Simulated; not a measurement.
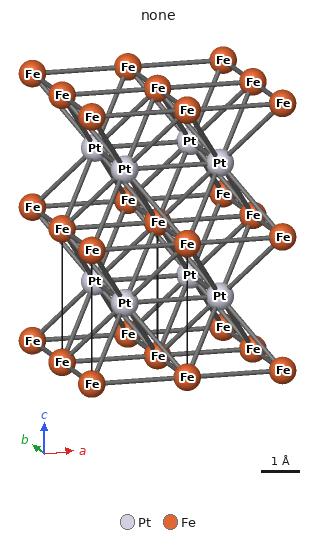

Solid FePt (set up in P4/mmm), relaxed (cell and atoms) with several dispersion corrections. The picture shows the result with none. A ball-and-stick model of the cell of the calculation, repeated 2 × 2 × 2 with one cell outlined, seen slightly off an axis.

Computed with an electronic-structure code: PBEsol, built-in PAW. Set-up: plane-wave cutoff 420 eV; k-point mesh 10 × 10 × 7; occupations fermi-dirac; smearing width 0.05 eV; collinear spin; cell and atoms relaxed; force threshold 0.01 eV/Å.

| dispersion correction | volume (Å³/atom) | a (Å) | c (Å) |
| --- | --- | --- | --- |
| none | 13.423 | 2.694 | 3.699 |
| D3(BJ) | 13.075 | 2.671 | 3.664 |
| D3(BJ)-ATM | 13.174 | 2.678 | 3.675 |
| D4 | ? | ? | ? |

### One row is withheld. What does the calculation give there?

With D4 the volume falls between D3(BJ)-ATM (13.174) and none (13.423). The calculation gives 13.234 Å³/atom (a = 2.682 Å, c = 3.680 Å). In order of volume: D3(BJ) < D3(BJ)-ATM < D4 < none; the spread is 2.7 %.

Each member starts from this one structure; whether another phase lies lower wasn't checked.

Limits of the set-up: only the magnetic order of this start and cell was tried (total moment 3.2 μB per cell).

Timing: 4 timed runs behind this (inputs of 2 atoms) needed 23 to 43 s of wall time each, on 2 threads of Intel Xeon Platinum 8259CL (Skylake/Cascade Lake). Among them: PBEsol+D4 cell relaxation, 23 s; PBEsol cell relaxation, 37 s; PBEsol+D3(BJ) cell relaxation, 43 s. This isn't a like-for-like benchmark. The hosts were shared, and the program was a development build.
